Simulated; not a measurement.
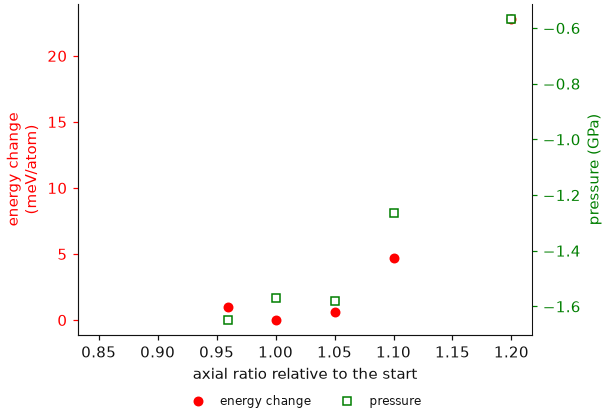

The picture above shows the energy change and pressure against relative axial ratio for Ga, space group I4/mmm (No. 139).

Starting cell:
```yaml
crystal:
  lattice:
    - [-1.40400, 1.40400, 2.22900]
    - [1.40400, -1.40400, 2.22900]
    - [1.40400, 1.40400, -2.22900]
  atoms:
    - { symbol: Ga, position: [0.00000, 0.00000, 0.00000] }
```

Calculation: deformation of a crystal at fixed volume, lengths along the axis scaled against those across it, fractional coordinates fixed, by plane-wave density functional theory with PAW datasets, free energies less that of the undisturbed cell, pressure positive in compression; scalar-relativistic. Level: LDA, no spin polarisation.

| setting | value |
| --- | --- |
| wave cutoff | 420 eV |
| k mesh | 26×26×26 |
| occupations | Gaussian |
| smearing width | 0.15 eV |
| k shift | (0, 0, 0) (mesh steps) |
| start | as given |
| path | tetragonal |
| axis direction | (0, 0, 1) (Cartesian unit vector) |

The points at relative axial ratio 0.85 and 0.92 are left out of the plot. What values does the calculation give there?

```
axial ratio relative to the start  energy change (meV/atom)  pressure (GPa)
                             0.85                      2.87          -1.602
                             0.92                      3.11          -1.588
```

Note: reference crystal is not relaxed; the atomic fractions, and in a volume scan the shape, are frozen while scaling, which makes layered, chain and framework solids too stiff.

Timing: 7 of the runs behind this (LDA single point) needed 21 to 25 s of wall time each (median 23 s), on one thread (processor not recorded). The program was a development build.
